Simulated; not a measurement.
The input:

```
crystal:
  lattice:
    - [2.4728542882, -1.6104303596, 0.0]
    - [2.4728542882, 1.6104303596, 0.0]
    - [0.0, 0.0, 6.5449700122]
  atoms:
    - { symbol: F, position: [0.9054155717, 0.0945844283, 0.096391269] }
    - { symbol: F, position: [0.5945844283, 0.4054155717, 0.596391269] }
    - { symbol: F, position: [0.4054155717, 0.5945844283, 0.403608731] }
    - { symbol: F, position: [0.0945844283, 0.9054155717, 0.903608731] }
kpoints:
  mp_grid: { grid: [10, 10, 4] }
  band_path:
    path:
      - [[0.0, 0.0, 0.0], [0.5, 0.5, 0.0], [0.3560295343312, 0.6439704656688, 0.0]]
      - [[-0.3560295343312, 0.3560295343312, 0.0], [0.0, 0.0, 0.0], [0.0, 0.0, 0.5], [-0.3560295343312, 0.3560295343312, 0.5]]
      - [[0.3560295343312, 0.6439704656688, 0.5], [0.5, 0.5, 0.5], [0.5, 0.5, 0.0]]
      - [[0.0, 0.0, 0.0], [-8.272434378385e-18, 0.5, 0.0], [-8.272434378385e-18, 0.5, 0.5], [0.0, 0.0, 0.5], [0.5, 0.5, 0.5]]
    npoints: 10
hamiltonian:
  xc: pbe
scf:
  occupations: { method: fermi_dirac, width: 0.02 }
  n_extra_bands: 5
output:
  forces: true
  stress: true
  eigenvalues: true
  write_density: true
  write_potential: true
  elf: true
  volumetric_format: npy
```

System: F, space group Cmce (No. 64), 4 atoms in the primitive cell, relaxed with r2SCAN+rVV10.

Method: PBE, built-in PAW set, no spin polarisation, no spin-orbit coupling, 10×10×4 k mesh, 420 eV cutoff, Fermi-Dirac smearing of 0.02 eV.

What does the calculation give for the electronic structure? The path is Γ–Y–F0|Δ0–Γ–Z–B0|G0–T–Y|Γ–S–R–Z–T.

The material is gapped. The gap along this path is 2.94 eV and direct: both edges lie at Γ. At Z the top valence band lies only 0.02 eV lower. The top valence level at Γ is a single band, not degenerate (spin aside). The next level lies only 0.03 eV lower. The top valence band spans 0.5 eV and the lowest conduction band 0.7 eV. The direct gaps are 2.94 eV at Γ, 3.73 eV at S and 3.63 eV at R.

LDA, GGA and most meta-GGA functionals understate gaps. The cell is at 5 GPa in this functional. The cell comes from a database of computed structures, and whether it is the stable form of this composition wasn't checked. In reduced coordinates of the cell that was run, Y is (−0.5, −0.5, 0), Z is (0, 0, −0.5), T is (−0.5, −0.5, −0.5), S is (0, −0.5, 0) and R is (0, −0.5, −0.5).

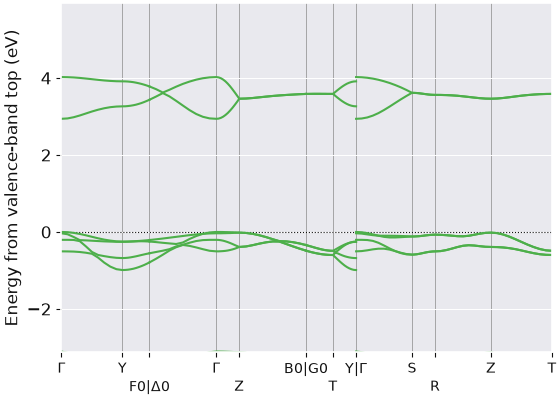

Band structure. Energies are counted from the top of the valence band.

Run time: the PBE band structure behind this (4 atoms in its input) needed 6.5 s of wall time on 2 threads of Arm Neoverse N1, with a peak memory of 0.34 GiB. The command was `dft run input.yaml --threads 2 --pin off --max-ram 2211MiB --backend cpu --events-out ev --progress --plain --runs-dir out`. The host was shared, and the program was a development build.
